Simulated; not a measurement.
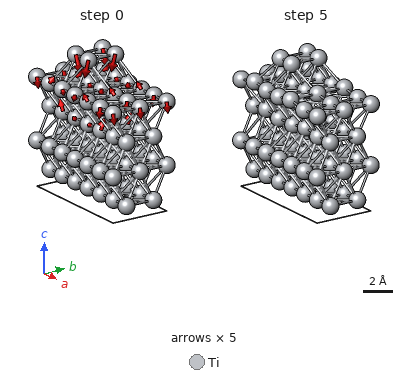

The structure of a slab of composition Ti (cut from the Im-3m phase) before (left) and after (right) a constrained relaxation, at one scale. The red arrows give the displacements, 5 times their true length.

Style: ball-and-stick. Shown: the 1 × 2 repeat of the cell, outlined in the plane, without the vacuum (origin shifted), slightly off an axis.

Case: stripe over 2 of 6 cells, two steps. 12 atoms are held fixed.

Computed with an electronic-structure code, DFT PBEsol, scalar-relativistic, plane waves, PAW.

Input file:
```yaml
crystal:
  lattice:
    - [16.6808554346, 0.0, 0.0]
    - [-1.8534283816, 2.6211435542, 0.0]
    - [0.0, 0.0, 21.0799076195]
  atoms:
    - { symbol: Ti, position: [0.0, 0.0, 0.0711578071] }
    - { symbol: Ti, position: [0.0, 0.5, 0.1788421929] }
    - { symbol: Ti, position: [0.1666666667, 1.0, 0.0711578071] }
    - { symbol: Ti, position: [0.1666666667, 0.5, 0.1788421929] }
    - { symbol: Ti, position: [0.3333333333, 1.0, 0.0711578071] }
    - { symbol: Ti, position: [0.3333333333, 0.5, 0.1788421929] }
    - { symbol: Ti, position: [0.5, 1.0, 0.0711578071] }
    - { symbol: Ti, position: [0.5, 0.5, 0.1788421929] }
    - { symbol: Ti, position: [0.6666666667, 1.0, 0.0711578071] }
    - { symbol: Ti, position: [0.6666666667, 0.5, 0.1788421929] }
    - { symbol: Ti, position: [0.8333333333, 1.0, 0.0711578071] }
    - { symbol: Ti, position: [0.8333333333, 0.5, 0.1788421929] }
    - { symbol: Ti, position: [0.0, 1.0, 0.2865265787] }
    - { symbol: Ti, position: [0.0, 0.5, 0.3942109645] }
    - { symbol: Ti, position: [0.1666666667, 1.0, 0.2865265787] }
    - { symbol: Ti, position: [0.1666666667, 0.5, 0.3942109645] }
    - { symbol: Ti, position: [0.3333333333, 1.0, 0.2865265787] }
    - { symbol: Ti, position: [0.3333333333, 0.5, 0.3942109645] }
    - { symbol: Ti, position: [0.5, 1.0, 0.2865265787] }
    - { symbol: Ti, position: [0.5, 0.5, 0.3942109645] }
    - { symbol: Ti, position: [0.6666666667, 1.0, 0.2865265787] }
    - { symbol: Ti, position: [0.6666666667, 0.5, 0.3942109645] }
    - { symbol: Ti, position: [0.8333333333, 1.0, 0.2865265787] }
    - { symbol: Ti, position: [0.8333333333, 0.5, 0.3942109645] }
    - { symbol: Ti, position: [0.0, 1.0, 0.5018953503] }
    - { symbol: Ti, position: [0.1666666667, 1.0, 0.5018953503] }
basis:
  ecutwfc: 420
kpoints:
  mp_grid: { grid: [3, 14, 1] }
hamiltonian:
  xc: pbesol
scf:
  occupations: { method: gaussian, width: 0.1 }
output:
  forces: true
  eigenvalues: true
  populations: true
relax:
  adjacent_minimum: "off"
  f_tol: 0.02
  max_steps: 45
  constraints: [{ sites: [0, 1, 2, 3, 4, 5, 6, 7, 8, 9, 10, 11] }]
efield:
  axis: 3
  dipole_correction: true
  ramp_width: 0.04
```

Command:
```bash
dft run input.yaml --threads 4 --pin off --max-ram 11264MiB --backend cpu --events-out ev --progress --plain --runs-dir out
```

**What changed between the two?**

Over 5 geometry steps the energy falls by 0.503 eV per cell of the calculation. Largest force component left free by the constraints: 0.8 eV/Å at the start, 0.0075 eV/Å at the end. The largest moves, 0.28 Å, are those of Ti25 and Ti26. Ti26 goes at 15° to the normal (−c side). The cell doesn't change. Among the contacts that change: Ti17–Ti20 3.210 → 2.898 Å, Ti18–Ti26 3.210 → 2.942 Å, Ti14–Ti26 3.210 → 3.018 Å, Ti2–Ti23 3.210 → 3.387 Å.
